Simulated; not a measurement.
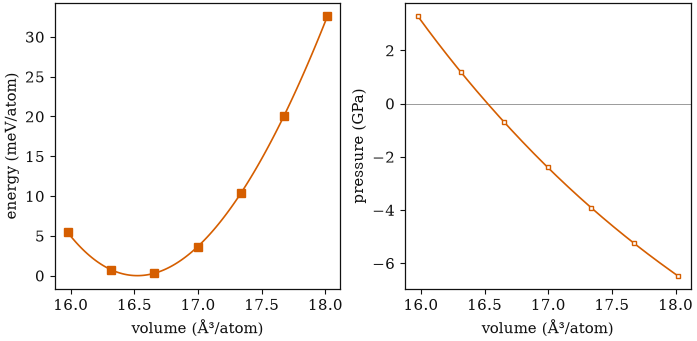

The picture above shows the energy and pressure against volume for SrO, space group P6_3/mmc (No. 194).

Cell as given: a = 3.553 Å, b = 3.553 Å, c = 6.217 Å, α = 90.00°, β = 90.00°, γ = 120.00°; 4 atoms.

Calculation: plane-wave DFT, no spin polarisation; energies at scaled volumes of the given cell, shape and fractions fixed, counted from the fit's minimum, third-order Birch-Murnaghan fit. Level: PBEsol.

```json
{"setting": "k mesh", "value": "9×9×5"}
{"setting": "occupations", "value": "Fermi–Dirac"}
{"setting": "smearing width", "value": "0.05 eV"}
{"setting": "potentials", "value": "built-in PAW"}
{"setting": "wave cutoff", "value": "420 eV"}
{"setting": "density cutoff", "value": "1680 eV"}
```

Tabulate the plotted points.

```tsv
volume (Å³/atom)	energy (meV/atom)	pressure (GPa)
15.98	5.45	3.28
16.32	0.73	1.17
16.66	0.32	-0.71
17.00	3.60	-2.40
17.34	10.35	-3.91
17.68	20.08	-5.26
18.02	32.58	-6.47
```

Caveats: shape and atomic fractions are frozen while scaling, which makes layered, chain and framework solids too stiff.

Cost: a run of the PBEsol equation of state behind this (4 atoms in its input) took 14 s (wall time) on one thread of Intel Xeon at 2.3 GHz. The host was shared with other jobs. The program was a development build.
